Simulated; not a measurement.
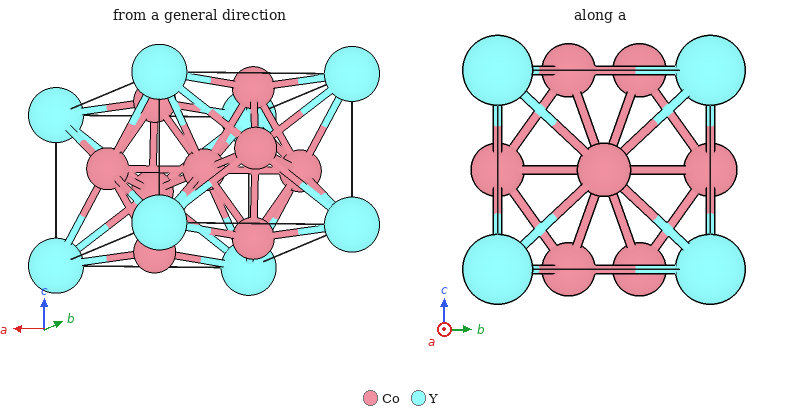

An orthographic ball-and-stick view of the structure, from a general direction and along the a axis. Thin lines show the conventional unit cell, with boundary atoms drawn in all their periodic places.

Cell dimensions are a = 4.91 Å, b = 4.91 Å, c = 3.98 Å, α = 90.00°, β = 90.00°, γ = 120.00°.

**What is the formula unit?**

YCo5. The cell holds 1 Y, 5 Co, counting shared atoms by their share.

**State the space group and its number.**

P6/mmm (No. 191), with Co on 2c, Co on 3g and Y on 1a.

**Name the structure type.**

CaCu₅ type.

**Is the bonded network molecular, chain-like, layered or three-dimensional?**

The bonds build a three-dimensional framework.

The structure was taken from a structure as deposited in the Crystallography Open Database. Earlier steps of the study may have refined or changed the cell and positions. It went into a calculation with the program.

At this level of theory the cell isn't at rest (stretched, at -8 GPa), so its distances can differ from those at equilibrium, the more so the softer the solid.

Run time: the run behind this (6 atoms in its input) took 16 s of wall time on 2 threads of Intel Xeon Platinum 8259CL (Skylake/Cascade Lake), with a peak memory of 0.62 GiB. The host was shared, and the program was a development build.
